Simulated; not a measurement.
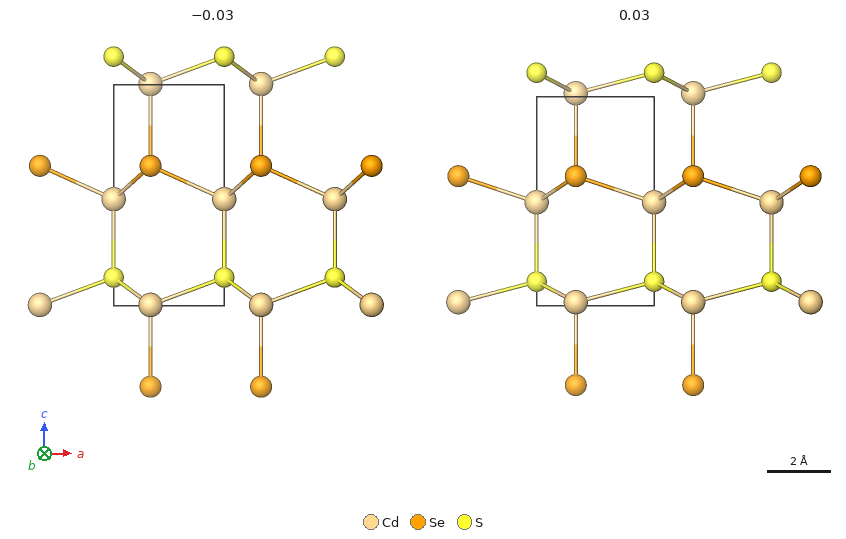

Crystalline Cd$_{2}$SeS (set up in P3m1), under biaxial strain in the a–b plane (c and atoms relaxed), with energies (extrapolated to zero smearing) counted from the relaxed crystal, which is the row at zero. The picture shows the first and the last member. The picture is a ball-and-stick view of the cell of the calculation, repeated 2 × 1 × 1 with one cell outlined, seen along the b axis.

Computed with an electronic-structure code: DFT PBEsol, scalar-relativistic, plane waves, PAW. Settings: plane-wave cutoff 420 eV; k-point mesh 6 × 6 × 4; occupations gaussian; smearing width 0.02 eV; no spin polarisation; force threshold 0.008 eV/Å.

```csv
strain,energy (meV/atom),a (Å),c (Å),band gap (eV)
−0.03,13.70,4.083,7.062,0.55
−0.02,6.09,4.125,7.000,0.60
−0.01,?,?,?,?
0.0,0.00,4.209,6.874,0.67
0.01,1.37,4.251,6.810,0.69
0.02,5.55,4.294,6.746,0.70
0.03,12.40,4.336,6.681,0.70
```

Question: Estimate the missing row from the others, and compare with the calculation.

Answer: A parabola through three neighbouring rows (−0.03, −0.02, 0.0) gives, with Lagrange weights, (−0.3333)(13.70) + (1.0000)(6.09) + (0.3333)(0.00) = 1.52 meV/atom. The calculation gives 1.55 meV/atom (a = 4.167 Å, c = 6.936 Å). The estimate is 0.03 meV/atom too low. For the gap a parabola through the rows −0.03, −0.02, 0.0 gives 0.64 eV, and the calculation 0.64 eV (semilocal gaps, lower than measured ones as a rule). From the first member to the last: Cd–S 2.515 → 2.588 Å, Cd–Se 2.587 → 2.639 Å, Cd–Se 2.617 → 2.653 Å.

The whole series:

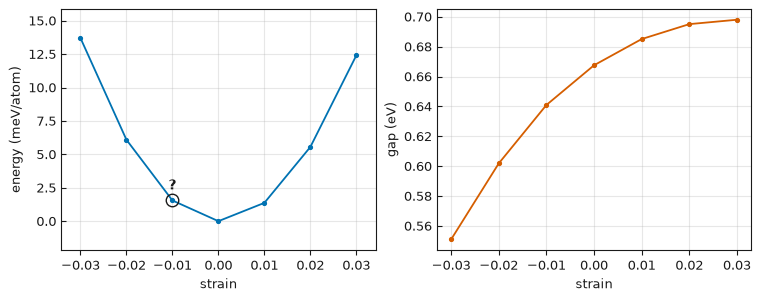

Wall-clock times with 4 atoms in the input, where recorded: PBEsol single point, 7.5 s; PBEsol cell relaxation (6 runs), 33 to 48 s each. They ran on one thread of Arm Neoverse V2. Launch command: `dft run input.yaml --threads 1 --pin off --max-ram 2560MiB --backend cpu --events-out ev --progress --plain --runs-dir out`. The times give a sense of scale, and aren't a controlled comparison. The hosts were shared with other jobs. The program was a development build.
